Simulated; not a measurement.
Read the following structure.

```yaml
crystal:
  lattice:
    - [4.40901, 0.00000, 0.00000]
    - [0.00000, 4.40901, 0.00000]
    - [0.00000, 0.00000, 4.40901]
  atoms:
    - { symbol: Ta, position: [0.00000, 0.00000, 0.00000] }
    - { symbol: C, position: [0.50000, 0.00000, 0.00000] }
    - { symbol: Ta, position: [0.00000, 0.50000, 0.50000] }
    - { symbol: C, position: [0.50000, 0.50000, 0.50000] }
    - { symbol: Ta, position: [0.50000, 0.00000, 0.50000] }
    - { symbol: C, position: [0.00000, 0.00000, 0.50000] }
    - { symbol: Ta, position: [0.50000, 0.50000, 0.00000] }
    - { symbol: C, position: [0.00000, 0.50000, 0.00000] }
```

### Before looking at a picture, describe the arrangement of atoms.

Its composition is TaC. Its lattice is face-centred cubic, its space group Fm-3m (No. 225). Type of structure: rock salt (NaCl type). The cell has 8 atoms, namely 4 Ta, 4 C.

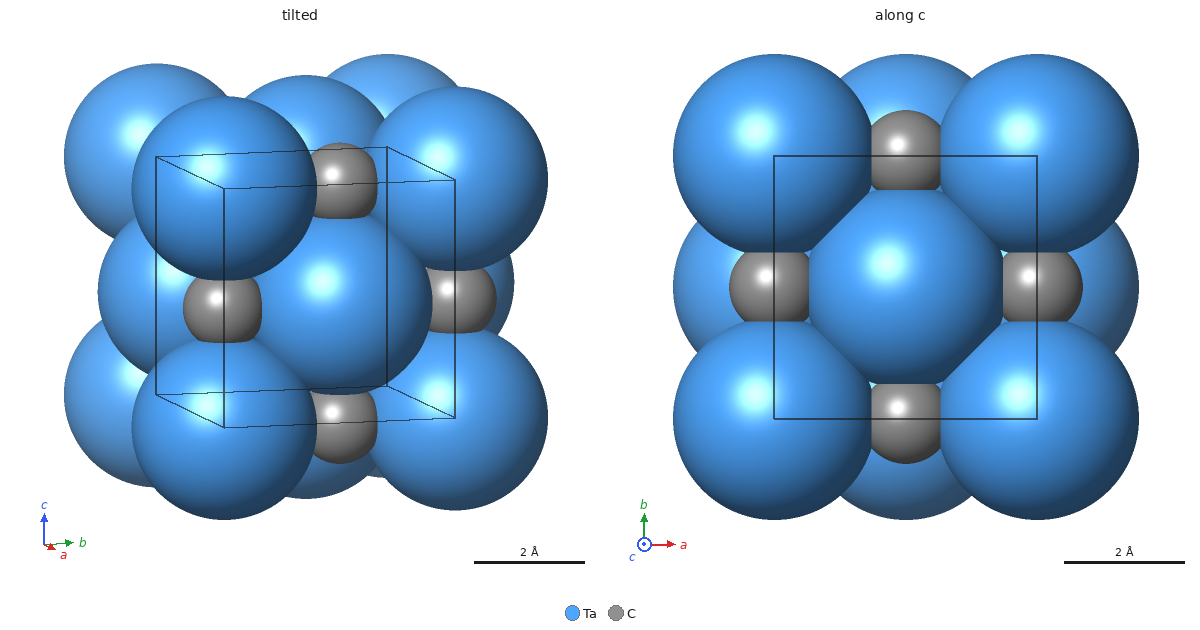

Drawn in the space-filling manner and seen slightly off an axis and along the c axis. Lines trace the edges of the conventional unit cell.

The model was built from a structure as deposited in the Crystallography Open Database. The cell was then strained or its atoms displaced on purpose. It went into a calculation with the program.

At this level of theory the cell isn't at rest (compressed, at 16 GPa), so its distances can differ from those at equilibrium, the more so the softer the solid.

The run behind this (2 atoms in its input) needed 25 s (wall time) on one thread (processor not recorded). The program was a development build.
